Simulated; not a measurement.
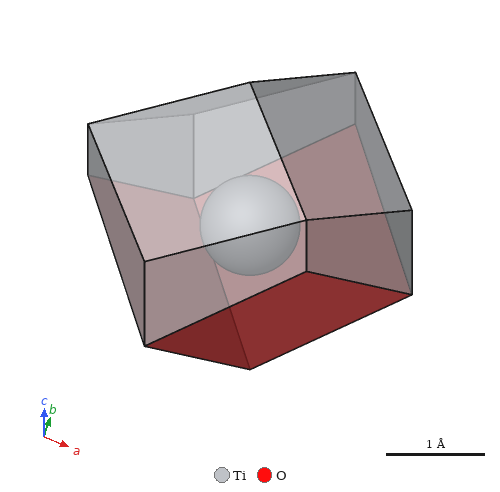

Voronoi cell (the region closer to this atom than to any other), computed from the atomic positions without radii. Central atom: Ti (2d) in Ti2O; faces take the colour of the neighbour behind them. Source: a calculation's input that goes back to an entry of the Crystallography Open Database (an earlier step may have relaxed or displaced it).

Ti2O, space group P-3m1 (No. 164), a = 2.919 Å, b = 2.919 Å, c = 4.713 Å, α = 90.00°, β = 90.00°, γ = 120.00°

```json
{"site": "Ti", "Wyckoff": "2d", "x": "0.6667", "y": "0.3333", "z": "0.2787"}
{"site": "O", "Wyckoff": "1a", "x": "0.0000", "y": "0.0000", "z": "0.0000"}
```

How many faces does the cell have, and of which kinds?

Answer. 12 faces, index ⟨0,12,0,0⟩: a twelve-faced cell of four-edged faces, as in close packing.

Tabulate the neighbours by distance and solid angle.

Answer.
```tsv
neighbour	faces	distance (Å)	solid angle (% of sphere)
O	3	2.14	46.4
Ti	3	2.68	29.4
Ti	6	2.92	24.2
```

The run behind this (3 atoms in its input) took 32 s (wall time) on one thread (processor not recorded). The program was a development build.
